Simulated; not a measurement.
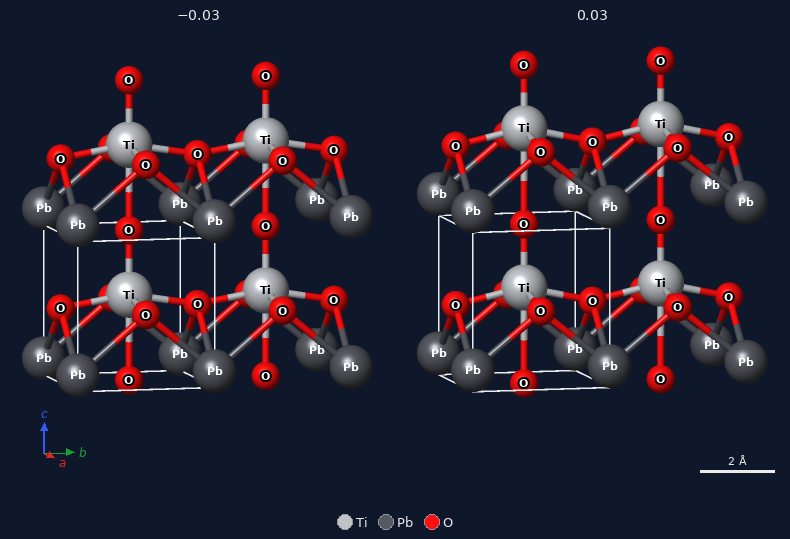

Crystalline TiPbO3 (set up in P4mm), under strain along c alone (the other axes held, atoms relaxed), with energies (extrapolated to zero smearing) counted from the relaxed crystal, which is the row at zero. The picture shows the first and the last member. A ball-and-stick model of the cell of the calculation, repeated 1 × 2 × 2 with one cell outlined, seen slightly off an axis.

Computed with an electronic-structure code: DFT PBEsol, scalar-relativistic, plane waves, PAW. Set-up: plane-wave cutoff 420 eV; k-point mesh 8 × 8 × 6; occupations gaussian; smearing width 0.02 eV; no spin polarisation; atoms relaxed in a fixed cell; force threshold 0.008 eV/Å.

```tsv
strain	energy (meV/atom)	a (Å)	c (Å)	band gap (eV)
−0.03	1.72	3.859	4.140	1.64
−0.02	0.69	3.859	4.183	1.66
−0.01	?	?	?	?
0.0	0.00	3.859	4.268	1.70
0.01	0.14	3.859	4.311	1.72
0.02	0.61	3.859	4.353	1.73
0.03	1.36	3.859	4.396	1.75
```

One row is withheld. What does the calculation give there?

Answer. A parabola through three neighbouring rows (−0.03, −0.02, 0.0) gives, with Lagrange weights, (−0.3333)(1.72) + (1.0000)(0.69) + (0.3333)(0.00) = 0.12 meV/atom. The calculation gives 0.14 meV/atom (a = 3.859 Å, c = 4.225 Å). The estimate is 0.02 meV/atom too low. For the gap a parabola through the rows −0.03, −0.02, 0.0 gives 1.68 eV, and the calculation 1.68 eV (semilocal gaps, lower than measured ones as a rule). From the first member to the last: O–Ti 2.362 → 2.648 Å, O–Ti 1.778 → 1.748 Å, O–Pb 2.512 → 2.483 Å.

The whole series:

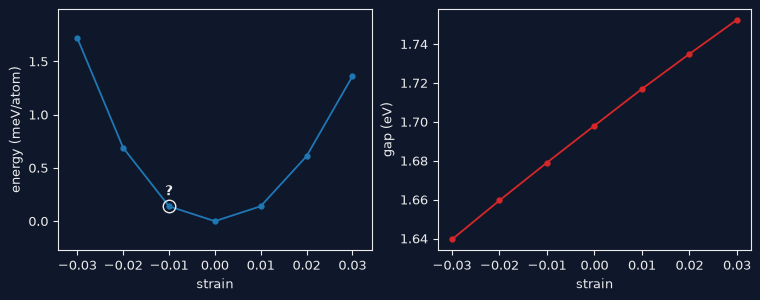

Wall-clock times with 5 atoms in the input, where recorded: PBEsol single point, 10 s on one thread of Arm Neoverse V2; PBEsol relaxation (6 runs), 24 to 29 s each on one thread of Intel Xeon 6975P-C (Granite Rapids). Launch command: `dft run input.yaml --threads 1 --pin off --max-ram 2560MiB --backend cpu --events-out ev --progress --plain --runs-dir out`. Each time covers all that its run computed. The hosts were shared, so the times are rough. The program was a development build.
